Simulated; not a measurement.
System: Sc, space group Fm-3m (No. 225).

The given structure:
```yaml
crystal:
  lattice:
    - [3.21730, 0.05530, 0.01360]
    - [1.55840, 2.81530, 0.01880]
    - [1.58380, 0.94700, 2.63880]
  atoms:
    - { symbol: Sc, position: [0.00000, 0.00000, 0.00000] }
```

One of the inputs:
```
crystal:
  lattice:
    - [3.0641939388, 0.0533217848, 0.0121370139]
    - [1.4848373556, 2.6809252633, 0.0170939279]
    - [1.5079344466, 0.9016585787, 2.5123065938]
  atoms:
    - { symbol: Sc, position: [0.0, 0.0, 0.0] }
basis:
  ecutwfc: 420
kpoints:
  mp_grid: { grid: [16, 16, 16] }
hamiltonian:
  xc: pbesol
scf:
  occupations: { method: gaussian, width: 0.1 }
output:
  forces: true
  stress: true
  eigenvalues: true
relax:
  adjacent_minimum: "off"
  f_tol: 0.008
  max_steps: 50
  cell: { stress_tol: 0.08, p_target: 12.0 }
```

Computed with an electronic-structure code: volume, enthalpy and cell of a crystal along a series of hydrostatic pressures at zero temperature, keeping its symmetry; changes are against the given cell; the k mesh follows the cell and the gap; plane waves with PAW datasets, Γ-centred k mesh. Level: PBEsol, no spin polarisation.

wave cutoff 420 eV; occupations Gaussian; k mesh at zero pressure 16×16×16; smearing width at zero pressure 0.1 eV.

What does the calculation give for the volume change against applied pressure? The applied pressure takes the values −1, 0, 1, 4, 12, 25, 50, 90 GPa.

The volume change falls from 2.01 % at applied pressure −1 GPa to −47.79 % at 90 GPa. The solid is metallic at every point.

```csv
applied pressure (GPa),volume change (%)
-1,2.01
0,0.00
1,-1.78
4,-6.45
12,-15.64
25,-25.48
50,-36.91
90,-47.79
```

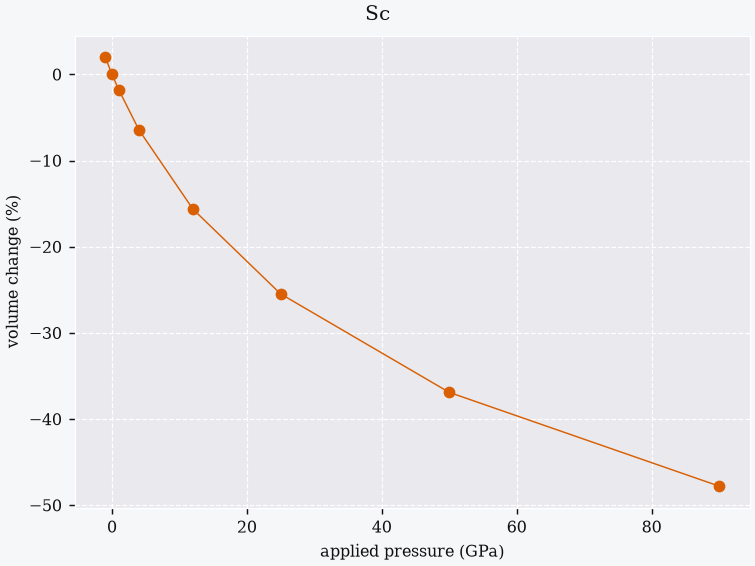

Keep in mind: far from the equilibrium volume; structure snapped to symmetry.

Time and hardware: 8 timed runs behind this took 20 s to 2 min of wall time each (median 62 s), on 1 to 2 threads (processor not recorded). For example: PBEsol cell relaxation, 2 min on 2 threads. The program was a development build.
